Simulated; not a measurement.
**Sn$_{4}$HO$_{8}$: geometry relaxation (part 3 of 3)**

The same run, continued: Sn$_{4}$HO$_{8}$ (slab, 13 atoms in the cell); DFT PBEsol, scalar-relativistic, plane waves, PAW, spin-polarised; cutoff 420 eV, 8×6×1 k-mesh, Gaussian smearing of 0.05 eV, collinear spins. The structure derives from a Materials Project entry. The input holds or restrains some coordinates. It belongs to a series of runs on one base structure; here: H put at a hollow O-O site.

Geometry of the input (Å; fractional positions):
```
3.2120  0.0000  0.0000
0.0000  4.7701  0.0000
0.0000  0.0000  28.0012
O  0.5000  0.1937  0.3036
Sn 0.0000  0.0000  0.3366
O  0.5000  0.8063  0.3696
O  0.0000  0.3063  0.3887
Sn 0.5000  0.5000  0.4217
O  0.0000  0.6937  0.4547
O  0.5000  0.1947  0.4742
Sn 0.0000  -0.0001  0.5070
O  0.5000  0.7961  0.5389
O  0.0000  0.2788  0.5625
Sn 0.5000  0.5126  0.5931
O  0.0000  0.6373  0.6306
H  0.5000  1.1373  0.5963
```

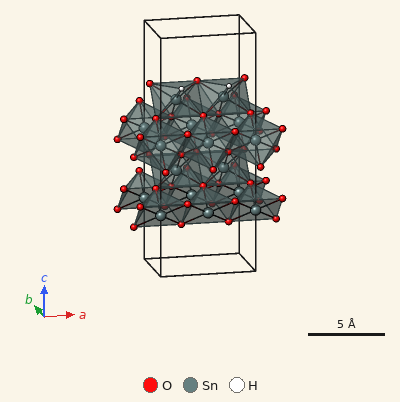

**Figure 1.** The geometry at step 7 of the log (polyhedral view of the 2 × 1 repeat of the cell, with the vacuum cut short, seen slightly off an axis; polyhedra are completed across the faces of the cell).

### Output, continued
```
  k-point 2 ↑: bands = ["-22.5981", "-22.4894", "-22.3404", "-22.1752", "-21.7755", "-21.7670", "-21.7586", "-21.7513", "-21.7513", "-21.7437", "-21.7410", "-21.6516", "-21.6098", "-21.5728", "-21.5653", "-21.5523", "-21.5469", "-21.5013", "-21.4645", "-21.3814", "-20.0157", "-19.4528", "-19.0911", "-18.6999", "-18.4416", "-17.9949", "-17.5807", "-17.3223", "-8.8118", "-7.9118", "-7.1346", "-6.9178", "-5.6738", "-5.3299", "-5.1686", "-4.8158", "-4.7032", "-4.4327", "-4.2842", "-4.1771", "-4.0553", "-3.6637", "-3.1934", "-3.0523", "-3.0208", "-2.8251", "-2.7596", "-2.6922", "-2.5282", "-2.3698", "-2.3673", "-2.1088", "-1.9024", "0.6296", "1.7203", "2.5558", "3.1076", "4.4120", "4.5574", "4.9924", "5.0929", "5.5660", "6.0582", "6.5026", "6.8335", "7.4549"]
  k-point 19 ↓: bands = ["-22.6409", "-22.6322", "-22.5169", "-22.2991", "-21.9983", "-21.9421", "-21.8298", "-21.7514", "-21.7327", "-21.6972", "-21.6516", "-21.6132", "-21.5869", "-21.5511", "-21.5318", "-21.5255", "-21.5134", "-21.4779", "-21.4531", "-21.3151", "-18.9610", "-18.9180", "-18.6438", "-18.3373", "-17.2478", "-17.2086", "-16.4569", "-16.4520", "-9.4248", "-9.4124", "-8.7322", "-8.6792", "-6.7857", "-6.7750", "-6.2310", "-5.9529", "-5.7854", "-5.7082", "-4.9180", "-4.6348", "-3.6717", "-3.4151", "-3.0841", "-2.9636", "-2.8777", "-2.7574", "-2.7192", "-2.6812", "-2.2070", "-2.1643", "-1.9447", "-1.8386", "-1.0029", "1.7539", "3.2642", "3.4356", "4.2655", "5.2649", "6.3745", "6.5068", "6.9151", "7.8603", "8.2143", "8.3198", "8.6024", "8.7663"]
--- Relaxed structure (13 steps of the walk, 12 accepted, 0 SCFs on fresh bases) ---
  F+E_penalty+E_count = -28297.12192844 eV   max|allowed force component| = 9.880e-3 eV/Å
  atoms:
    - { symbol: O, position: [0.5, 0.19365292259999997, 0.3035581709] }
    - { symbol: Sn, position: [0.0, 0.0, 0.3365609493] }
    - { symbol: O, position: [0.5, 0.8063470773999999, 0.36956372779999996] }
    - { symbol: O, position: [0.0, 0.3063470774, 0.388709054] }
    - { symbol: Sn, position: [0.5, 0.49999999999999994, 0.4217118325] }
    - { symbol: O, position: [0.0, 0.6936529226, 0.4547146109] }
    - { symbol: O, position: [0.5, 0.19380305779457488, 0.4740375310493869] }
    - { symbol: Sn, position: [0.0, 0.00022318143484562064, 0.5069644155999813] }
    - { symbol: O, position: [0.5, 0.7994070509634537, 0.5392675026382882] }
    - { symbol: O, position: [0.0, 0.2896961153840986, 0.5609918499436352] }
    - { symbol: Sn, position: [0.5, 0.5089854178484698, 0.5928039871846496] }
    - { symbol: O, position: [0.0, 0.6761989516815384, 0.6283097679647355] }
    - { symbol: H, position: [0.5, 1.2923243630116878, 0.6491832307431862] }
--- Löwdin populations: 13 sites ---
  site symbol       q [e]    m [muB]
     0      O      6.7292     0.0011
     1     Sn     12.3442    -0.0001
     2      O      6.7599     0.0001
     3      O      6.7932     0.0008
     4     Sn     12.3060    -0.0001
     5      O      6.7837     0.0011
     6      O      6.7840     0.0042
     7     Sn     12.3053    -0.0023
     8      O      6.7832     0.0138
     9      O      6.7798     0.0430
    10     Sn     12.4459    -0.0069
    11      O      6.6662     0.4450
    12      H      0.9344     0.4888
  spilling = 0.005570 (of n_electrons = 105.000000)
```

### Trajectory as extended XYZ (Å, eV, eV/Å), 13 frames, from step=1 to step=13
```
13
Lattice="3.2120 0.0000 0.0000 0.0000 4.7701 0.0000 0.0000 0.0000 28.0012" Properties=species:S:1:pos:R:3:forces:R:3 step=1 energy=-28296.66567
O     1.6060    0.9237    8.5000    0.0000  -1.3541   0.2218
Sn    0.0000    0.0000    9.4241    0.0000   2.2966  -0.4387
O     1.6060    3.8463   10.3482    0.0000  -0.7325  -0.0299
O     0.0000    1.4613   10.8843    0.0000   0.0604   0.1918
Sn    1.6060    2.3850   11.8084    0.0000  -0.3581   0.0415
O     0.0000    3.3088   12.7326    0.0000   0.0929   0.0027
O     1.6060    0.9288   13.2792    0.0000   0.0152   0.0064
Sn    0.0000   -0.0005   14.1966    0.0000  -0.0301  -0.2380
O     1.6060    3.7973   15.0899    0.0000   0.0111  -0.1302
O     0.0000    1.3297   15.7508    0.0000  -0.2836  -1.3774
Sn    1.6060    2.4452   16.6063    0.0000   1.0904   1.3897
O     0.0000    3.0399   17.6566    0.0000   0.2812  -0.2835
H     1.6060    5.4249   16.6966    0.0000  -1.0885   0.6429
13
Lattice="3.2120 0.0000 0.0000 0.0000 4.7701 0.0000 0.0000 0.0000 28.0012" Properties=species:S:1:pos:R:3:forces:R:3 step=2 energy=-28296.92214
O     1.6060    0.9237    8.5000    0.0000  -1.3546   0.2170
Sn    0.0000    0.0000    9.4241    0.0000   2.3027  -0.4236
O     1.6060    3.8463   10.3482    0.0000  -0.7315  -0.0342
O     0.0000    1.4613   10.8843    0.0000   0.0667   0.1687
Sn    1.6060    2.3850   11.8084    0.0000  -0.3905   0.0550
O     0.0000    3.3088   12.7326    0.0000  -0.0024  -0.1456
O     1.6060    0.9258   13.2698    0.0000  -0.0310  -0.1013
Sn    0.0000   -0.0058   14.1777    0.0000  -0.0198   0.1394
O     1.6060    3.7941   15.0933    0.0000   0.1035   0.0263
O     0.0000    1.3829   15.6673    0.0000   0.2976  -0.0018
Sn    1.6060    2.4780   16.6655    0.0000  -0.1991  -0.1208
O     0.0000    3.1302   17.6640    0.0000   0.0525  -0.0965
H     1.6060    5.3309   16.8670    0.0000  -0.0941   0.3155
13
Lattice="3.2120 0.0000 0.0000 0.0000 4.7701 0.0000 0.0000 0.0000 28.0012" Properties=species:S:1:pos:R:3:forces:R:3 step=3 energy=-28296.98345
O     1.6060    0.9237    8.5000    0.0000  -1.3543   0.2150
Sn    0.0000    0.0000    9.4241    0.0000   2.3028  -0.4135
O     1.6060    3.8463   10.3482    0.0000  -0.7313  -0.0397
O     0.0000    1.4613   10.8843    0.0000   0.0728   0.1564
Sn    1.6060    2.3850   11.8084    0.0000  -0.3713   0.0229
O     0.0000    3.3088   12.7326    0.0000  -0.0057  -0.0972
O     1.6060    0.9154   13.2566    0.0000  -0.0132  -0.0325
Sn    0.0000   -0.0027   14.1791    0.0000  -0.0752   0.1172
O     1.6060    3.8111   15.1051    0.0000   0.0790   0.0159
O     0.0000    1.4075   15.6491    0.0000   0.2618   0.1777
Sn    1.6060    2.4731   16.6600    0.0000  -0.3037  -0.4110
O     0.0000    3.1428   17.6432    0.0000   0.1258   0.0957
H     1.6060    5.3294   17.0619    0.0000   0.0124   0.1931
13
Lattice="3.2120 0.0000 0.0000 0.0000 4.7701 0.0000 0.0000 0.0000 28.0012" Properties=species:S:1:pos:R:3:forces:R:3 step=4 energy=-28297.02959
O     1.6060    0.9237    8.5000    0.0000  -1.3526   0.2133
Sn    0.0000    0.0000    9.4241    0.0000   2.3004  -0.4069
O     1.6060    3.8463   10.3482    0.0000  -0.7303  -0.0445
O     0.0000    1.4613   10.8843    0.0000   0.0729   0.1500
Sn    1.6060    2.3850   11.8084    0.0000  -0.3559   0.0165
O     0.0000    3.3088   12.7326    0.0000   0.0190  -0.0360
O     1.6060    0.9106   13.2518    0.0000   0.0132   0.0097
Sn    0.0000    0.0006   14.1849    0.0000  -0.0613  -0.0016
O     1.6060    3.8296   15.1115    0.0000   0.0433  -0.0137
O     0.0000    1.4269   15.6453    0.0000   0.1005   0.0920
Sn    1.6060    2.4642   16.6357    0.0000  -0.2141  -0.2389
O     0.0000    3.1587   17.6185    0.0000   0.1164   0.1290
H     1.6060    5.3540   17.2548    0.0000   0.0477   0.1319
13
Lattice="3.2120 0.0000 0.0000 0.0000 4.7701 0.0000 0.0000 0.0000 28.0012" Properties=species:S:1:pos:R:3:forces:R:3 step=5 energy=-28297.05714
O     1.6060    0.9237    8.5000    0.0000  -1.3514   0.2126
Sn    0.0000    0.0000    9.4241    0.0000   2.2986  -0.4045
O     1.6060    3.8463   10.3482    0.0000  -0.7287  -0.0468
O     0.0000    1.4613   10.8843    0.0000   0.0684   0.1485
Sn    1.6060    2.3850   11.8084    0.0000  -0.3555   0.0320
O     0.0000    3.3088   12.7326    0.0000   0.0303  -0.0338
O     1.6060    0.9136   13.2554    0.0000   0.0192  -0.0012
Sn    0.0000    0.0002   14.1869    0.0000  -0.0046   0.0073
O     1.6060    3.8376   15.1120    0.0000  -0.0052  -0.0092
O     0.0000    1.4305   15.6511    0.0000   0.0072   0.0173
Sn    1.6060    2.4540   16.6198    0.0000  -0.0625   0.0062
O     0.0000    3.1736   17.6143    0.0000   0.0049  -0.0011
H     1.6060    5.4056   17.4429    0.0000   0.0787   0.0723
13
Lattice="3.2120 0.0000 0.0000 0.0000 4.7701 0.0000 0.0000 0.0000 28.0012" Properties=species:S:1:pos:R:3:forces:R:3 step=6 energy=-28297.07353
O     1.6060    0.9237    8.5000    0.0000  -1.3496   0.2115
Sn    0.0000    0.0000    9.4241    0.0000   2.2954  -0.4002
O     1.6060    3.8463   10.3482    0.0000  -0.7264  -0.0510
O     0.0000    1.4613   10.8843    0.0000   0.0634   0.1477
Sn    1.6060    2.3850   11.8084    0.0000  -0.3567   0.0636
O     0.0000    3.3088   12.7326    0.0000   0.0521  -0.0300
O     1.6060    0.9185   13.2615    0.0000  -0.0144   0.0116
Sn    0.0000   -0.0014   14.1914    0.0000   0.0324   0.0082
O     1.6060    3.8328   15.1122    0.0000  -0.0162   0.0074
O     0.0000    1.4227   15.6650    0.0000  -0.0291  -0.0022
Sn    1.6060    2.4479   16.6207    0.0000  -0.0633  -0.0234
O     0.0000    3.1755   17.6154    0.0000   0.0244   0.0345
H     1.6060    5.4971   17.6147    0.0000   0.0879   0.0224
13
Lattice="3.2120 0.0000 0.0000 0.0000 4.7701 0.0000 0.0000 0.0000 28.0012" Properties=species:S:1:pos:R:3:forces:R:3 step=7 energy=-28297.08629
O     1.6060    0.9237    8.5000    0.0000  -1.3487   0.2110
Sn    0.0000    0.0000    9.4241    0.0000   2.2932  -0.3981
O     1.6060    3.8463   10.3482    0.0000  -0.7251  -0.0535
O     0.0000    1.4613   10.8843    0.0000   0.0610   0.1491
Sn    1.6060    2.3850   11.8084    0.0000  -0.3649   0.0916
O     0.0000    3.3088   12.7326    0.0000   0.0564  -0.0300
O     1.6060    0.9191   13.2653    0.0000  -0.0049  -0.0057
Sn    0.0000   -0.0017   14.1936    0.0000   0.0355   0.0021
O     1.6060    3.8267   15.1098    0.0000  -0.0270   0.0242
O     0.0000    1.4094   15.6766    0.0000   0.0297   0.0475
Sn    1.6060    2.4457   16.6196    0.0000  -0.1100  -0.0413
O     0.0000    3.1814   17.6186    0.0000   0.0040   0.0142
H     1.6060    5.6165   17.7691    0.0000   0.1009  -0.0111
13
Lattice="3.2120 0.0000 0.0000 0.0000 4.7701 0.0000 0.0000 0.0000 28.0012" Properties=species:S:1:pos:R:3:forces:R:3 step=8 energy=-28297.10003
O     1.6060    0.9237    8.5000    0.0000  -1.3495   0.2119
Sn    0.0000    0.0000    9.4241    0.0000   2.2935  -0.4008
O     1.6060    3.8463   10.3482    0.0000  -0.7253  -0.0523
O     0.0000    1.4613   10.8843    0.0000   0.0621   0.1547
Sn    1.6060    2.3850   11.8084    0.0000  -0.3515   0.0809
O     0.0000    3.3088   12.7326    0.0000   0.0732  -0.0100
O     1.6060    0.9196   13.2657    0.0000  -0.0294   0.0379
Sn    0.0000    0.0003   14.1956    0.0000  -0.0189  -0.0115
O     1.6060    3.8161   15.1084    0.0000   0.0434  -0.0102
O     0.0000    1.3989   15.6888    0.0000  -0.0712  -0.0721
Sn    1.6060    2.4316   16.6105    0.0000  -0.0673  -0.0338
O     0.0000    3.1709   17.6138    0.0000   0.0741   0.0857
H     1.6060    5.7627   17.8978    0.0000   0.0678   0.0191
13
Lattice="3.2120 0.0000 0.0000 0.0000 4.7701 0.0000 0.0000 0.0000 28.0012" Properties=species:S:1:pos:R:3:forces:R:3 step=9 energy=-28297.11241
O     1.6060    0.9237    8.5000    0.0000  -1.3527   0.2142
Sn    0.0000    0.0000    9.4241    0.0000   2.2978  -0.4084
O     1.6060    3.8463   10.3482    0.0000  -0.7288  -0.0455
O     0.0000    1.4613   10.8843    0.0000   0.0673   0.1614
Sn    1.6060    2.3850   11.8084    0.0000  -0.3953   0.0911
O     0.0000    3.3088   12.7326    0.0000   0.0269  -0.0460
O     1.6060    0.9153   13.2666    0.0000   0.0447  -0.0472
Sn    0.0000   -0.0026   14.1910    0.0000  -0.0228  -0.0085
O     1.6060    3.8170   15.1061    0.0000  -0.0338   0.0279
O     0.0000    1.3849   15.6827    0.0000   0.1125   0.1102
Sn    1.6060    2.4234   16.5987    0.0000  -0.0497   0.0327
O     0.0000    3.1806   17.6159    0.0000  -0.0437  -0.0672
H     1.6060    5.9156   18.0240    0.0000   0.0776  -0.0146
13
Lattice="3.2120 0.0000 0.0000 0.0000 4.7701 0.0000 0.0000 0.0000 28.0012" Properties=species:S:1:pos:R:3:forces:R:3 step=10 energy=-28297.12020
O     1.6060    0.9237    8.5000    0.0000  -1.3538   0.2152
Sn    0.0000    0.0000    9.4241    0.0000   2.2993  -0.4121
O     1.6060    3.8463   10.3482    0.0000  -0.7293  -0.0430
O     0.0000    1.4613   10.8843    0.0000   0.0676   0.1653
Sn    1.6060    2.3850   11.8084    0.0000  -0.3738   0.0640
O     0.0000    3.3088   12.7326    0.0000   0.0610  -0.0113
O     1.6060    0.9192   13.2670    0.0000   0.0048  -0.0032
Sn    0.0000    0.0004   14.1926    0.0000  -0.0141  -0.0181
O     1.6060    3.8210   15.1092    0.0000  -0.0066  -0.0063
O     0.0000    1.3900   15.6879    0.0000   0.0134   0.0291
Sn    1.6060    2.4211   16.5935    0.0000   0.0290  -0.0034
O     0.0000    3.1934   17.6074    0.0000   0.0221  -0.0264
H     1.6060    6.0931   18.1162    0.0000  -0.0195   0.0502
13
Lattice="3.2120 0.0000 0.0000 0.0000 4.7701 0.0000 0.0000 0.0000 28.0012" Properties=species:S:1:pos:R:3:forces:R:3 step=11 energy=-28297.10896 accepted=F
O     1.6060    0.9237    8.5000    0.0000  -1.3509   0.2132
Sn    0.0000    0.0000    9.4241    0.0000   2.2937  -0.4031
O     1.6060    3.8463   10.3482    0.0000  -0.7262  -0.0515
O     0.0000    1.4613   10.8843    0.0000   0.0637   0.1608
Sn    1.6060    2.3850   11.8084    0.0000  -0.3545   0.0909
O     0.0000    3.3088   12.7326    0.0000   0.0789   0.0185
O     1.6060    0.9157   13.2660    0.0000  -0.0013   0.0705
Sn    0.0000    0.0008   14.2008    0.0000  -0.0077   0.0108
O     1.6060    3.8183   15.1119    0.0000   0.0509  -0.0635
O     0.0000    1.4057   15.7028    0.0000  -0.0902   0.0788
Sn    1.6060    2.4325   16.6176    0.0000   0.0333  -0.2628
O     0.0000    3.2948   17.5438    0.0000  -0.0487   0.2306
H     1.6060    6.1737   18.2030    0.0000   0.0591  -0.0932
13
Lattice="3.2120 0.0000 0.0000 0.0000 4.7701 0.0000 0.0000 0.0000 28.0012" Properties=species:S:1:pos:R:3:forces:R:3 step=12 energy=-28297.12168
O     1.6060    0.9237    8.5000    0.0000  -1.3533   0.2154
Sn    0.0000    0.0000    9.4241    0.0000   2.2975  -0.4131
O     1.6060    3.8463   10.3482    0.0000  -0.7283  -0.0440
O     0.0000    1.4613   10.8843    0.0000   0.0636   0.1688
Sn    1.6060    2.3850   11.8084    0.0000  -0.3662   0.0766
O     0.0000    3.3088   12.7326    0.0000   0.0772  -0.0058
O     1.6060    0.9223   13.2712    0.0000   0.0003   0.0048
Sn    0.0000    0.0006   14.1954    0.0000   0.0166   0.0026
O     1.6060    3.8187   15.1063    0.0000  -0.0061  -0.0236
O     0.0000    1.3852   15.7035    0.0000  -0.0174  -0.0177
Sn    1.6060    2.4261   16.5969    0.0000   0.0209   0.0431
O     0.0000    3.2188   17.5960    0.0000  -0.0102  -0.0124
H     1.6060    6.1323   18.1531    0.0000   0.0055   0.0054
13
Lattice="3.2120 0.0000 0.0000 0.0000 4.7701 0.0000 0.0000 0.0000 28.0012" Properties=species:S:1:pos:R:3:forces:R:3 step=13 energy=-28297.12193
O     1.6060    0.9237    8.5000    0.0000  -1.3528   0.2155
Sn    0.0000    0.0000    9.4241    0.0000   2.2963  -0.4137
O     1.6060    3.8463   10.3482    0.0000  -0.7274  -0.0451
O     0.0000    1.4613   10.8843    0.0000   0.0606   0.1709
Sn    1.6060    2.3850   11.8084    0.0000  -0.3575   0.0840
O     0.0000    3.3088   12.7326    0.0000   0.0826  -0.0149
O     1.6060    0.9245   13.2736    0.0000  -0.0019   0.0006
Sn    0.0000    0.0011   14.1956    0.0000   0.0064   0.0015
O     1.6060    3.8132   15.1001    0.0000  -0.0057   0.0083
O     0.0000    1.3819   15.7085    0.0000  -0.0091   0.0097
Sn    1.6060    2.4279   16.5992    0.0000   0.0092  -0.0042
O     0.0000    3.2255   17.5934    0.0000  -0.0037  -0.0028
H     1.6060    6.1645   18.1779    0.0000   0.0032  -0.0099
```

### Results in brief

| quantity | value |
| --- | --- |
| outcome | converged under the restraints of the input |
| electrons treated | 105 |
| free energy | −28297.1219 eV |
| vacuum level above the Fermi level, top face | 7.17 eV |
| vacuum level above the Fermi level, bottom face | 7.38 eV |
| Fermi energy | −1.554 eV |
| gap on the k-point mesh | 0.46 eV |
| net moment of the cell | 1.00 μB |
| integrated absolute moment | 1.06 μB |
| final volume | 429.02 Å³ |
| vacuum level above the Fermi level (upper face) | 7.17 eV |
| largest force (length of the vector) at the end, held atoms and coordinates included | 2.333 eV/Å |
| hardware | 2 threads of Intel Xeon @ 2.50GHz (Skylake/Cascade Lake), 189 GiB of memory available, shared host |
| wall time | 31 min (CPU time 60 min) |
| peak memory | 1.2 GiB |

### Notes

The program warns: the exchange-correlation potential is rough where the density is thin.
